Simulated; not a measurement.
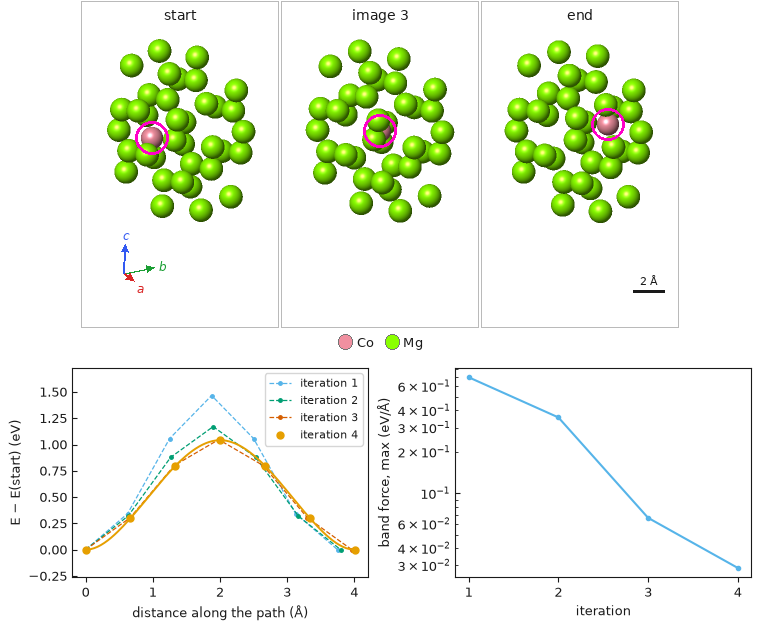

A search for the minimum-energy path of a defect cell of composition Mg$_{16}$Co (17 atoms in the cell) by the nudged elastic band. Images are numbered from 0 (start) to 6 (end). The plot follows the band through its iterations. Style: spheres-only. Shown: the atoms within 6.1 Å of the middle of the path, slightly off an axis. The moving atom is ringed, with any periodic copies.

All numbers below come from an electronic-structure code, DFT PBE, scalar-relativistic, plane waves, PAW.

Input file:
```yaml
crystal:
  lattice:
    - [4.8132675757, -2.7789413306, -5.1459161592]
    - [-4.8132675757, -2.7789413305, -5.1459161592]
    - [1.0e-10, 5.557882661, -5.1459161592]
  atoms:
    - { symbol: Co, position: [0.1383063404, 0.4307014647, 0.1383063404], spin: 1.08 }
    - { symbol: Mg, position: [0.8079926227, 0.4720033272, 0.4584613217] }
    - { symbol: Mg, position: [0.4564803066, 0.1512690457, 0.1420333554] }
    - { symbol: Mg, position: [0.4584613217, 0.4720033272, 0.8079926227] }
    - { symbol: Mg, position: [0.1420333554, 0.1512690457, 0.4564803066] }
    - { symbol: Mg, position: [0.8341060344, 0.7887719217, 0.1506955718] }
    - { symbol: Mg, position: [0.8108467386, 0.136917932, 0.8108467386] }
    - { symbol: Mg, position: [0.4685884529, 0.8087669587, 0.4685884529] }
    - { symbol: Mg, position: [0.1506955718, 0.7887719217, 0.8341060344] }
    - { symbol: Mg, position: [0.1919104967, 0.2041842514, 0.8729344316] }
    - { symbol: Mg, position: [0.8729344316, 0.2041842514, 0.1919104967] }
    - { symbol: Mg, position: [0.5381369357, 0.8633412816, 0.8627451051] }
    - { symbol: Mg, position: [0.5264904402, 0.1958626493, 0.5264904402] }
    - { symbol: Mg, position: [0.8783986883, 0.525561341, 0.8783986883] }
    - { symbol: Mg, position: [0.8627451051, 0.8633412816, 0.5381369357] }
    - { symbol: Mg, position: [0.4871392071, 0.5409694439, 0.1802895065] }
    - { symbol: Mg, position: [0.1802895065, 0.5409694439, 0.4871392071] }
basis:
  ecutwfc: 420
  xc_grid: 2
kpoints:
  mp_grid: { grid: [3, 3, 3], shift: [0.0, 0.0, 0.0] }
hamiltonian:
  xc: pbe
scf:
  occupations: { method: gaussian, width: 0.1 }
output:
  forces: true
magnetization:
  spin_polarized: true
neb:
  images: 5
  f_tol: 0.05
  max_iterations: 70
  order_check: false
  final_atoms:
    - { symbol: Co, position: [0.1950341144, 0.9026178751, 0.1950341144] }
    - { symbol: Mg, position: [0.7951939981, 0.469992747, 0.4705876157] }
    - { symbol: Mg, position: [0.4603982573, 0.1291482767, 0.1414223601] }
    - { symbol: Mg, position: [0.4705876157, 0.469992747, 0.7951939981] }
    - { symbol: Mg, position: [0.1414223601, 0.1291482767, 0.4603982573] }
    - { symbol: Mg, position: [0.8462038668, 0.792360747, 0.1530482381] }
    - { symbol: Mg, position: [0.8068407251, 0.1374736837, 0.8068407251] }
    - { symbol: Mg, position: [0.4549347263, 0.8077737427, 0.4549347263] }
    - { symbol: Mg, position: [0.1530482381, 0.792360747, 0.8462038668] }
    - { symbol: Mg, position: [0.1913003657, 0.1820618873, 0.8768566301] }
    - { symbol: Mg, position: [0.8768566301, 0.1820618873, 0.1913003657] }
    - { symbol: Mg, position: [0.525344037, 0.8613297255, 0.8748695428] }
    - { symbol: Mg, position: [0.5224840254, 0.1964185164, 0.5224840254] }
    - { symbol: Mg, position: [0.8647460043, 0.5245650186, 0.8647460043] }
    - { symbol: Mg, position: [0.8748695428, 0.8613297255, 0.525344037] }
    - { symbol: Mg, position: [0.4992140813, 0.5445710871, 0.1826325224] }
    - { symbol: Mg, position: [0.1826325224, 0.5445710871, 0.4992140813] }
```

Run as
```bash
dft run input.yaml --threads 4 --pin off --max-ram 8192MiB --backend cpu --events-out ev --progress --plain --runs-dir out
```

Did the band converge, and can the barrier be trusted?

The run is converged, with reservations. The band converged in 4 iterations. The largest component of the band force went from 0.7 to 0.029 eV/Å. The climbing image converged on the top of the path. Its curvatures weren't checked. The first iteration put the highest image at 1.47 eV. The barrier is about 1.04 eV in both directions, with image 3 at the top; the ends have the same energy.

Limits of the set-up: the periodic images lie only 7.6 Å apart, so the values are limited by the cell's size.

Run time: the PBE path search behind this (17 atoms in its input) needed 27 min (wall time) on 4 threads of Intel Xeon Platinum 8375C (Ice Lake), with a peak memory of 5 GiB. The host was shared, and the program was a development build.
